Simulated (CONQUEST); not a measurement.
**ZrO2: 7 runs along one coordinate**

System: ZrO2 (Fm-3m, 6 atoms in the cell).
Method: Kohn-Sham DFT of a periodic cell, PBE, PseudoDojo NC PBE, no spin polarisation (CONQUEST 1.3).

The 7 runs differ only in the geometry, by an even scaling of the cell at fixed fractional positions. The structure derives from a Materials Project entry.

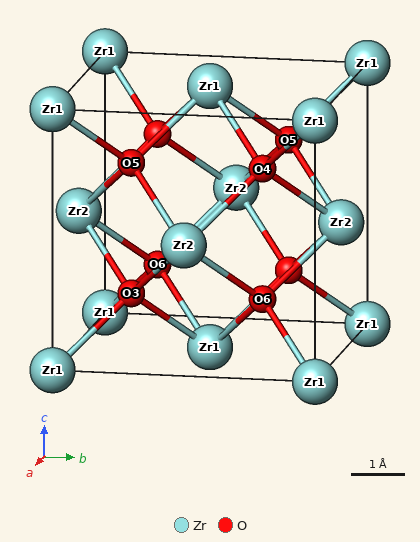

Figure 1. The structure of run 4 (ball-and-stick view of the cell 2 times as large as that of the calculation, set on its symmetry axes, seen slightly off an axis; atoms are numbered from 1 in the order of the input).

### Input of run 4
```
IO.Title ZrO2
IO.Coordinates coords.dat
IO.FractionalAtomicCoords T
IO.Iprint 2
IO.Iprint_init 1
General.NumberOfSpecies 2
General.PseudopotentialType hamann
AtomMove.TypeOfRun static
AtomMove.FullStress T
Grid.PointsAlongX 40
Grid.PointsAlongY 40
Grid.PointsAlongZ 60
DM.SolutionMethod diagon
Diag.MPMesh T
Diag.GammaCentred T
Diag.MPMeshX 7
Diag.MPMeshY 7
Diag.MPMeshZ 5
Diag.kT 0.00183747
minE.SCTolerance 1e-6
SC.MaxIters 100
IO.AtomChargeOutput T
%block ChemicalSpeciesLabel
1 91.220 Zr
2 16.000 O
%endblock
```

Command:
```bash
OMP_NUM_THREADS=1 Conquest
```

Lattice vectors (Å) and fractional positions of run 4:
```
   3.599276    0.000000    0.000000
   0.000000    3.599276    0.000000
   0.000000    0.000000    5.090145
Zr  0.000000  0.000000  0.000000
Zr  0.500000  0.500000  0.500000
O   0.000000  0.500000  0.250000
O   0.500000  0.000000  0.750000
O   0.000000  0.500000  0.750000
O   0.500000  0.000000  0.250000
```

Run 6 has the same physical settings and fractional positions; its lattice vectors (Å) are:
```
   3.646641    0.000000    0.000000
   0.000000    3.646641    0.000000
   0.000000    0.000000    5.157129
```

### Results, with one run withheld

| run | volume per atom (Å³) | free energy per atom, from the lowest run given (meV) | pressure (GPa) | gap on the mesh (eV) |
| --- | --- | --- | --- | --- |
| 1 | 10.331 | 58.86 | 23.94 | 3.26 |
| 2 | 10.551 | 31.32 | 16.37 | 3.20 |
| 3 | 10.770 | 12.93 | 10.49 | 3.14 |
| 4 | 10.990 | 2.97 | 4.54 | 3.08 |
| 5 | 11.210 | 0.00 | −0.24 | 3.02 |
| 6 | 11.430 | ? | ? | ? |
| 7 | 11.650 | 14.34 | −9.84 | 2.90 |

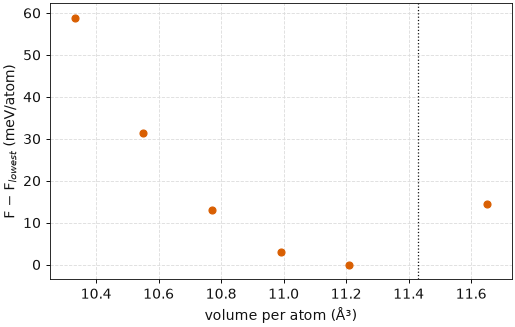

Figure 2. Free energy per atom of the runs given; the dotted line marks run 6.

What should run 6 give?

A cubic polynomial in V^(−2/3) (the Birch–Murnaghan form), fitted to the 6 runs given, misses them by at most 0.16 meV per atom. With x = V^(−2/3) − 0.20338 Å⁻², it reads F = 5.9164 + 3415.9 x + 4.9756e+05 x² + 26030 x³ (meV per atom). At run 6 it gives 4.15 meV per atom, and the run itself gives 3.88. The slope of the fit gives a pressure −dF/dV of −5.25 GPa there, and the run prints −5.16 GPa. The two needn't agree exactly: the fit is approximate, and the printed stress is taken on a finite basis. The fit has its minimum at 11.185 Å³ per atom, where V d²F/dV² gives 253 GPa: the bulk modulus at this level, since symmetry fixes the shape and the positions. The gap on the mesh goes, without turning, from 3.26 eV in run 1 to 2.90 eV in run 7; run 6 has 2.96 eV. These are gaps of this functional on this mesh, which can miss the band edges; they aren't the measured gap.

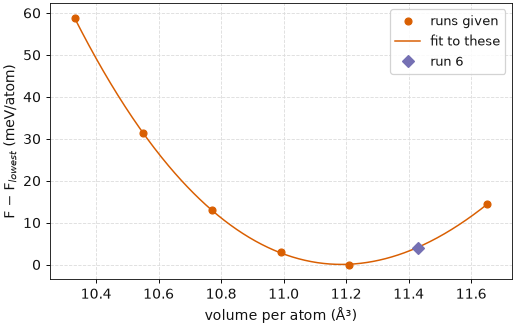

Figure 3. The fit and the withheld run.

### Some lines of the output (run 6)
```
[...]
      Using Fermi-Dirac smearing
          DFT Total Energy                 :      -167.184213185984731 Ha
          Free Energy (E-TS)               :      -167.818977304409145 Ha
          DFT Total Energy                 :      -167.466616823126515 Ha
          DFT Total Energy                 :      -167.725920739194692 Ha
          DFT Total Energy                 :      -167.709975062692052 Ha
          DFT Total Energy                 :      -167.726573673666252 Ha
          DFT Total Energy                 :      -167.727305835669767 Ha
          DFT Total Energy                 :      -167.727306078836534 Ha
      |* DFT total energy        =      -167.727306078836534 Ha
    force: Average pressure:     -5.15770944 GPa
```

Notes: Points of doubt noted for this run: small atomic basis. With a small basis of atomic orbitals these values can differ much from converged plane-wave results.

Timing: 7 timed runs behind this (PBE equation of state) took 53 to 71 s of wall time each (median 61 s), on one thread of Intel Xeon 6975P-C (Granite Rapids). The hosts were shared with other jobs, which can slow a run.
